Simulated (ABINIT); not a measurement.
**Optical-spectrum calculation of Ge (part 2 of 2)**

The same run, continued: Ge (2 atoms in the cell); Kohn-Sham DFT of a periodic cell, LDA, PseudoDojo NC SR LDA v0.4.1 standard, no spin polarisation (ABINIT 10.8.3); cutoff 952.4 eV, 12×12×12 k-mesh, fermi-dirac of 0.05 eV. The structure derives from a Materials Project entry.

Geometry of the input (Å; fractional positions):
```
-2.5745  2.5745  1.3974
2.5745  -2.5745  1.3974
2.5745  2.5745  -1.3974
Ge 0.5000  0.5000  0.0000
Ge 0.2500  0.7500  0.5000
```

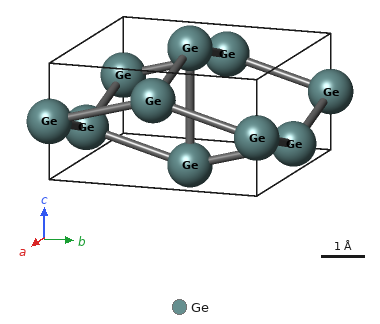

Fig. 1: The structure (ball-and-stick view of the cell 2 times as large as that of the calculation, set on its symmetry axes, seen slightly off an axis).

The program's output, continued:
```
--- !ResultsGS
iteration_state: {dtset: 1, }
comment   : Summary of ground state results
lattice_vectors:
- [ -4.8650805,   4.8650805,   2.6407272, ]
- [  4.8650805,  -4.8650805,   2.6407272, ]
- [  4.8650805,   4.8650805,  -2.6407272, ]
lattice_lengths: [   7.36963,    7.36963,    7.36963, ]
lattice_angles: [ 97.377,  97.377, 138.005, ] # degrees, (23, 13, 12)
lattice_volume:   2.5001357E+02
convergence: {deltae: -3.610E-12, res2:  2.074E-14, residm:  1.416E-04, diffor: null, }
etotal    :  -1.78455639E+02
entropy   :   0.00000000E+00
fermie    :   1.99702474E-01
cartesian_stress_tensor: # hartree/bohr^3
- [  1.84634844E-04,   0.00000000E+00,   0.00000000E+00, ]
- [  0.00000000E+00,   1.84634844E-04,   0.00000000E+00, ]
- [  0.00000000E+00,   0.00000000E+00,   1.44657427E-04, ]
pressure_GPa:  -5.0401E+00
xred      :
- [  5.0000E-01,   5.0000E-01,   2.7215E-18, Ge]
- [  2.5000E-01,   7.5000E-01,   5.0000E-01, Ge]
cartesian_forces: # hartree/bohr
- [ -8.75811540E-47,  -9.72885330E-31,   3.58474398E-30, ]
- [  8.75811540E-47,   9.72885330E-31,  -3.58474398E-30, ]
force_length_stats: {min:   3.71441722E-30, max:   3.71441722E-30, mean:   3.71441722E-30, }
...

 Integrated electronic density in atomic spheres:
 ------------------------------------------------
 Atom  Sphere_radius  Integrated_density
    1        2.00000         11.50921030
    2        2.00000         11.50921030
================================================================================

 ----iterations are completed or convergence reached----

 Mean square residual over all n,k,spin=   25.274E-08; max=  14.162E-05
 reduced coordinates (array xred) for    2 atoms
       0.500000000000      0.500000000000      0.000000000000
       0.250000000000      0.750000000000      0.500000000000
 rms dE/dt=  1.3572E-29; max dE/dt=  1.5777E-29; dE/dt below (all hartree)
    1       0.000000000000     -0.000000000000      0.000000000000
    2       0.000000000000      0.000000000000     -0.000000000000

 cartesian coordinates (angstrom) at end:
    1     -0.00000000000000     0.00000000000000     1.39741264331513
    2      2.57448971884982     0.00000000000000     0.69870632165756

 cartesian forces (hartree/bohr) at end:
    1     -0.00000000000000    -0.00000000000000     0.00000000000000
    2      0.00000000000000     0.00000000000000    -0.00000000000000
 frms,max,avg= 2.1445198E-30 3.5847440E-30   0.000E+00  0.000E+00  0.000E+00 h/b

 cartesian forces (eV/Angstrom) at end:
    1     -0.00000000000000    -0.00000000000000     0.00000000000000
    2      0.00000000000000     0.00000000000000    -0.00000000000000
 frms,max,avg= 1.1027564E-28 1.8433495E-28   0.000E+00  0.000E+00  0.000E+00 e/A
 length scales=  7.369630672664  7.369630672664  7.369630672664 bohr
              =  3.899840602100  3.899840602100  3.899840602100 angstroms
 Fermi (or HOMO) energy (hartree) =   0.19970   Average Vxc (hartree)=  -0.43255
 Eigenvalues (hartree) for nkpt= 163  k points:
 kpt#   1, nband= 18, wtk=  0.00058, kpt=  0.0000  0.0000  0.0000 (reduced coord)
  -0.71268   -0.71097   -0.70993   -0.70978   -0.70594   -0.70594   -0.70572   -0.70572
  -0.70355   -0.70104   -0.28925    0.04609    0.11484    0.11484    0.32413    0.47647
   0.47647    0.49650
      occupation numbers for kpt#   1
   2.00000    2.00000    2.00000    2.00000    2.00000    2.00000    2.00000    2.00000
   2.00000    2.00000    2.00000    2.00000    2.00000    2.00000    0.00000    0.00000
   0.00000    0.00000
 prteigrs : prtvol=0 or 1, do not print more k-points.

--- !EnergyTerms
iteration_state     : {dtset: 1, }
comment             : Components of total free energy in Hartree
kinetic             :  1.33854093073856E+02
hartree             :  4.50995321976189E+01
xc                  : -4.29249199533896E+01
Ewald energy        : -1.12041434476547E+02
psp_core            :  6.78578398484390E+00
local_psp           : -1.16633091849179E+02
non_local_psp       : -9.25953623583220E+01
internal            : -1.78455399381119E+02
'-kT*entropy'       : -2.39236185843785E-04
total_energy        : -1.78455638617304E+02
total_energy_eV     : -4.85602531018867E+03
band_energy         : -1.41346753032354E+01
...

 Cartesian components of stress tensor (hartree/bohr^3)
  sigma(1 1)=  1.84634844E-04  sigma(3 2)=  0.00000000E+00
  sigma(2 2)=  1.84634844E-04  sigma(3 1)=  0.00000000E+00
  sigma(3 3)=  1.44657427E-04  sigma(2 1)=  0.00000000E+00

-Cartesian components of stress tensor (GPa)         [Pressure= -5.0401E+00 GPa]
- sigma(1 1)=  5.43214465E+00  sigma(3 2)=  0.00000000E+00
- sigma(2 2)=  5.43214465E+00  sigma(3 1)=  0.00000000E+00
- sigma(3 3)=  4.25596845E+00  sigma(2 1)=  0.00000000E+00

================================================================================
== DATASET  2 ==================================================================

--- !DatasetInfo
iteration_state: {dtset: 2, }
dimensions: {natom: 2, nkpt: 163, mband: 26, nsppol: 1, nspinor: 1, nspden: 1, mpw: 2504, }
cutoff_energies: {ecut:  35.0, pawecutdg:  -1.0, }
electrons: {nelect:   2.80000000E+01, charge:   0.00000000E+00, occopt:   3.00000000E+00, tsmear:   1.83746611E-03, }
meta: {optdriver: 0, ionmov: 0, optcell: 0, iscf: -3, paral_kgb: 0, }
...

 mkfilename : getden/=0, take file _DEN from output of DATASET   1.

 Exchange-correlation functional for the present dataset will be:
  LDA: Perdew-Wang 92 LSD fit to Ceperley-Alder data - ixc=7
  J.P.Perdew and Y.Wang, PRB 45, 13244 (1992)

 Real(R)+Recip(G) space primitive vectors, cartesian coordinates (Bohr,Bohr^-1):
 R(1)= -4.8650805  4.8650805  2.6407272  G(1)=  0.0000000  0.1027732  0.1893418
 R(2)=  4.8650805 -4.8650805  2.6407272  G(2)=  0.1027732  0.0000000  0.1893418
 R(3)=  4.8650805  4.8650805 -2.6407272  G(3)=  0.1027732  0.1027732  0.0000000
 Unit cell volume ucvol=  2.5001357E+02 bohr^3
 Angles (23,13,12)=  9.73769836E+01  9.73769836E+01  1.38005201E+02 degrees

 getcut: wavevector=  0.0000  0.0000  0.0000  ngfft=  40  40  40
         ecut(hartree)=     35.000   => boxcut(ratio)=   2.03889
--------------------------------------------------------------------------------

================================================================================

--- !BeginCycle
iteration_state: {dtset: 2, }
solver: {iscf: -3, nstep: 120, nline: 4, wfoptalg: 0, }
tolerances: {tolwfr: 1.00E-12, }
...

     iter   Etot(hartree)      deltaE(h)  residm     vres2
 Non-SCF case, kpt    1 (  0.00000  0.00000  0.00000), residuals and eigenvalues=
  5.17E-13  2.36E-13  2.81E-13  1.92E-13  7.78E-13  2.73E-13  2.69E-13  5.57E-13
  3.01E-13  3.11E-13  2.86E-13  1.79E-13  4.91E-13  8.18E-13  3.84E-13  3.43E-13
  3.34E-13  4.51E-13  1.63E-13  4.61E-13  2.57E-13  4.72E-13  1.15E-13  9.40E-06
  4.87E-06  3.47E-13
 -7.1268E-01 -7.1097E-01 -7.0993E-01 -7.0978E-01 -7.0594E-01 -7.0594E-01
 -7.0572E-01 -7.0572E-01 -7.0355E-01 -7.0104E-01 -2.8925E-01  4.6092E-02
  1.1484E-01  1.1484E-01  3.2413E-01  4.7647E-01  4.7647E-01  4.9622E-01
  5.0317E-01  6.2534E-01  6.6142E-01  7.0374E-01  7.4306E-01  7.4310E-01
  7.4418E-01  7.5672E-01
 prteigrs : prtvol=0 or 1, do not print more k-points.

--- !ResultsGS
iteration_state: {dtset: 2, }
comment   : Summary of ground state results
lattice_vectors:
- [ -4.8650805,   4.8650805,   2.6407272, ]
- [  4.8650805,  -4.8650805,   2.6407272, ]
- [  4.8650805,   4.8650805,  -2.6407272, ]
lattice_lengths: [   7.36963,    7.36963,    7.36963, ]
lattice_angles: [ 97.377,  97.377, 138.005, ] # degrees, (23, 13, 12)
lattice_volume:   2.5001357E+02
convergence: {deltae:  0.000E+00, res2:  0.000E+00, residm:  9.997E-13, diffor:  0.000E+00, }
etotal    :  -1.78455639E+02
entropy   :   0.00000000E+00
fermie    :   1.99702473E-01
cartesian_stress_tensor: null
pressure_GPa: null
xred      :
- [  5.0000E-01,   5.0000E-01,   2.7215E-18, Ge]
- [  2.5000E-01,   7.5000E-01,   5.0000E-01, Ge]
cartesian_forces: null
force_length_stats: {min: null, max: null, mean: null, }
...

 Integrated electronic density in atomic spheres:
 ------------------------------------------------
 Atom  Sphere_radius  Integrated_density
    1        2.00000         11.50921030
    2        2.00000         11.50921030
================================================================================

 ----iterations are completed or convergence reached----

 Mean square residual over all n,k,spin=   49.026E-14; max=  99.969E-14
 reduced coordinates (array xred) for    2 atoms
       0.500000000000      0.500000000000      0.000000000000
       0.250000000000      0.750000000000      0.500000000000

 cartesian coordinates (angstrom) at end:
    1     -0.00000000000000     0.00000000000000     1.39741264331513
    2      2.57448971884982     0.00000000000000     0.69870632165756
 length scales=  7.369630672664  7.369630672664  7.369630672664 bohr
              =  3.899840602100  3.899840602100  3.899840602100 angstroms
 Eigenvalues (hartree) for nkpt= 163  k points:
 kpt#   1, nband= 26, wtk=  0.00058, kpt=  0.0000  0.0000  0.0000 (reduced coord)
  -0.71268   -0.71097   -0.70993   -0.70978   -0.70594   -0.70594   -0.70572   -0.70572
  -0.70355   -0.70104   -0.28925    0.04609    0.11484    0.11484    0.32413    0.47647
   0.47647    0.49622    0.50317    0.62534    0.66142    0.70374    0.74306    0.74310
   0.74418    0.75672
      occupation numbers for kpt#   1
   2.00000    2.00000    2.00000    2.00000    2.00000    2.00000    2.00000    2.00000
   2.00000    2.00000    2.00000    2.00000    2.00000    2.00000    0.00000    0.00000
   0.00000    0.00000    0.00000    0.00000    0.00000    0.00000    0.00000    0.00000
   0.00000    0.00000
 prteigrs : prtvol=0 or 1, do not print more k-points.

--- !EnergyTerms
iteration_state     : {dtset: 2, }
comment             : Components of total free energy in Hartree
kinetic             :  1.33854092466382E+02
hartree             :  4.50995321976189E+01
xc                  : -4.29249199533896E+01
Ewald energy        : -1.12041434476547E+02
psp_core            :  6.78578398484390E+00
local_psp           : -1.16633091849179E+02
non_local_psp       : -9.25953618425157E+01
internal            : -1.78455399472786E+02
'-kT*entropy'       : -2.39236185931163E-04
total_energy        : -1.78455638708972E+02
...

--- !EnergyTermsDC
iteration_state     : {dtset: 2, }
comment             : '"Double-counting" decomposition of free energy'
band_energy         : -1.41346753463860E+01
Ewald energy        : -1.12041434476547E+02
psp_core            :  6.78578398484390E+00
xc_dc               : -5.90650735430259E+01
internal            : -1.78455399381115E+02
'-kT*entropy'       : -2.39236185931163E-04
total_energy_dc     : -1.78455638617301E+02
...

================================================================================
== DATASET  3 ==================================================================

--- !DatasetInfo
iteration_state: {dtset: 3, }
dimensions: {natom: 2, nkpt: 163, mband: 22, nsppol: 1, nspinor: 1, nspden: 1, mpw: 2504, }
cutoff_energies: {ecut:  35.0, pawecutdg:  -1.0, }
electrons: {nelect:   2.80000000E+01, charge:   0.00000000E+00, occopt:   3.00000000E+00, tsmear:   1.83746611E-03, }
meta: {optdriver: 8, wfk_task: 7, }
...

 mkfilename : getwfk/=0, take file _WFK from output of DATASET   2.

 Exchange-correlation functional for the present dataset will be:
  LDA: Perdew-Wang 92 LSD fit to Ceperley-Alder data - ixc=7
  J.P.Perdew and Y.Wang, PRB 45, 13244 (1992)

--------------------------------------------------------------------------------

 Computation of velocity matrix elements (DDK)

 Parameters extracted from the Abinit header:
    ecut:     35.0
    nkpt:    1728
    mband:   26
    nsppol:  1
    nspinor: 1
    useylm:  0
    inclvkb: 2
    bmin: 1, bmax: 26
    Computing diagonal and off-diagonal matrix elements
    Between band index bmin: 1, bmax: 26

== END DATASET(S) ==============================================================
================================================================================

 -outvars: echo values of variables after computation  --------
            acell      7.3696306727E+00  7.3696306727E+00  7.3696306727E+00 Bohr
           etotal1    -1.7845563862E+02
           etotal2    -1.7845563862E+02
           etotal3     0.0000000000E+00
            fcart1    -8.7581154020E-47 -9.7288533011E-31  3.5847439795E-30
                       8.7581154020E-47  9.7288533011E-31 -3.5847439795E-30
            fcart3     0.0000000000E+00  0.0000000000E+00  0.0000000000E+00
                       0.0000000000E+00  0.0000000000E+00  0.0000000000E+00
            rprim     -6.6015255020E-01  6.6015255020E-01  3.5832557940E-01
                       6.6015255020E-01 -6.6015255020E-01  3.5832557940E-01
                       6.6015255020E-01  6.6015255020E-01 -3.5832557940E-01
           strten1     1.8463484386E-04  1.8463484386E-04  1.4465742734E-04
                       0.0000000000E+00  0.0000000000E+00  0.0000000000E+00
           strten3     0.0000000000E+00  0.0000000000E+00  0.0000000000E+00
                       0.0000000000E+00  0.0000000000E+00  0.0000000000E+00
           xangst     -8.5082413722E-17  9.9095588627E-17  1.3974126433E+00
                       2.5744897188E+00  9.2089001175E-17  6.9870632166E-01
             xred      5.0000000000E-01  5.0000000000E-01  2.7215441573E-18
                       2.5000000000E-01  7.5000000000E-01  5.0000000000E-01
 Calculation completed.
```

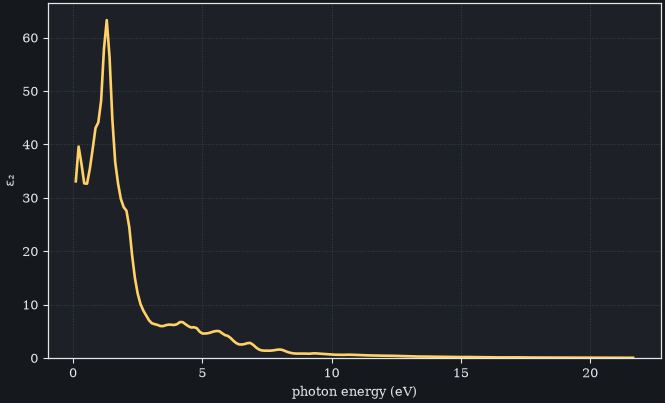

Fig. 2: Imaginary part of the dielectric function (first component that the program prints). The highest peak, 63.3, lies at 1.31 eV.
